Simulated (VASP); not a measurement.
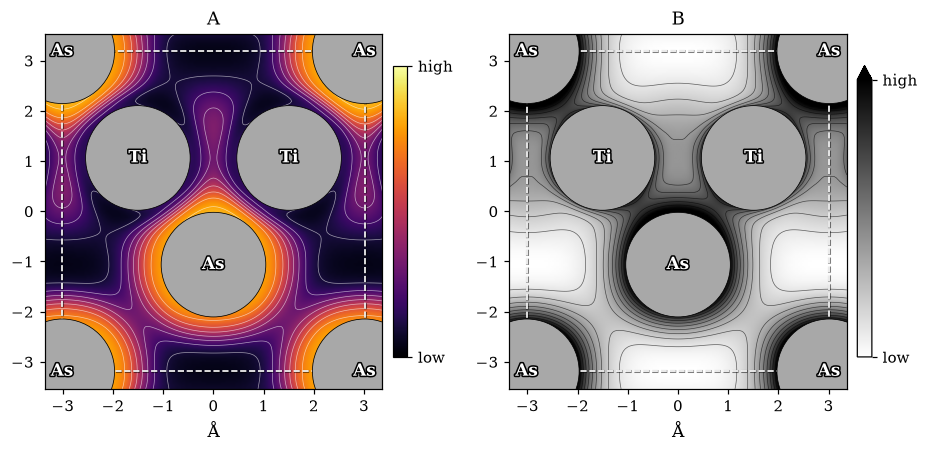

TiAs: 2 fields on the (110) plane of the conventional cell, with unlabelled colour scales. Grey discs cover the atomic cores.

Space group P6₃/mmc; a cell that goes back to a database of computed crystals (as listed there, or changed since), not necessarily the ambient phase.

Computed with Kohn-Sham DFT of a periodic cell, PBE, VASP PAW PBE potentials, recommended (VASP 6.6.1).

> The panels show electron localisation function and valence pseudo-density in some order. Assign them.

Panel A: electron localisation function. Panel B: valence pseudo-density. From the grid: Ti–As (2.60 Å): ρ is about 0.34 e/Å³ halfway; the ELF is about 0.50 at the midpoint.

The PBE single point behind this (4 atoms in its input) needed 2.7 min of wall time on one MPI rank of Intel Xeon Platinum 8488C (Sapphire Rapids). Launch command: `mpirun -np 1 vasp_std > vasp.out`. The host was shared, so the time is rough.
